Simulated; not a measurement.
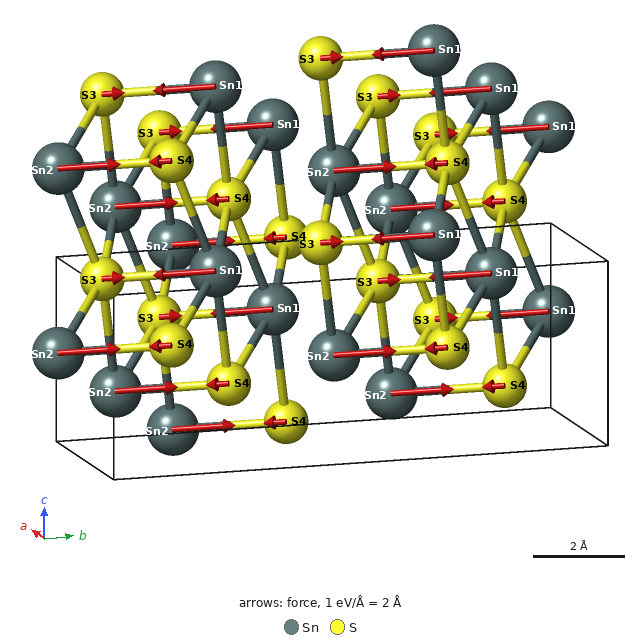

Starting geometry of crystalline SnS (set up in Cmcm) with the computed forces as red arrows. A ball-and-stick model of the conventional cell (2 times the calculation's cell), repeated 2 × 1 × 2 with one cell outlined, seen from a free direction. Lengths and directions refer to the drawn axes.

The run lets cell and atoms move.

These are results of an electronic-structure code, Kohn-Sham DFT of a periodic cell, PBE0, built-in PAW, not measurements.

The input:
```yaml
crystal:
  lattice:
    - [2.074, -5.74, 0.0]
    - [2.074, 5.74, 0.0]
    - [0.0, 0.0, 4.177]
  atoms:
    - { symbol: Sn, position: [0.12, 0.88, 0.75] }
    - { symbol: Sn, position: [0.88, 0.12, 0.25] }
    - { symbol: S, position: [0.349, 0.651, 0.75] }
    - { symbol: S, position: [0.651, 0.349, 0.25] }
hamiltonian:
  xc: pbe0
  pseudopotentials: { kind: paw }
kpoints:
  mp_grid: { grid: [4, 4, 4] }
scf:
  occupations: { method: fermi_dirac, width: 0.05 }
output:
  forces: true
  stress: true
relax:
  f_tol: 0.01
  max_steps: 40
  cell: { stress_tol: 0.05 }
```

Run as
```bash
dft run input.yaml --threads 2 --pin off --max-ram 5632MiB --backend cpu --events-out ev --progress --plain --runs-dir out
```

What follows when this structure is relaxed?

Answer. It isn't relaxed: the largest force vector, on Sn atoms, is 0.73 eV/Å. The atoms end up moving mostly along the starting forces (cosine between the two patterns 0.99). The largest moves relative to the cell, 0.11 Å, are those of Sn1 and Sn2. Sn2 goes along +b. Largest moves by element: Sn 0.11 Å, S 0.05 Å. Cell: a 4.148 → 4.079 Å (−1.7 %), b 11.480 → 11.855 Å (+3.3 %), c 4.177 → 4.087 Å (−2.2 %). Volume −0.6 %. Some distances before and after: Sn1–S3 2.629 → 2.554 Å, Sn1–S4 2.965 → 2.904 Å. The space group stays Cmcm (No. 63). The energy falls by 26.7 meV per atom in 5 accepted moves (6 points after the start). The largest force component goes from 0.73 to 0.0023 eV/Å. The pressure goes from −3.02 to 0.00 GPa. The SCF was repeated once at an unchanged geometry on a basis and grid sized afresh for the cell, which shifted the energy by less than 0.05 meV per atom at most.

Timing: the PBE0 cell relaxation behind this (4 atoms in its input) took 3.7 min of wall time on 2 threads of Arm Neoverse V2, with a peak memory of 1.8 GiB. The host was shared, and the program was a development build.
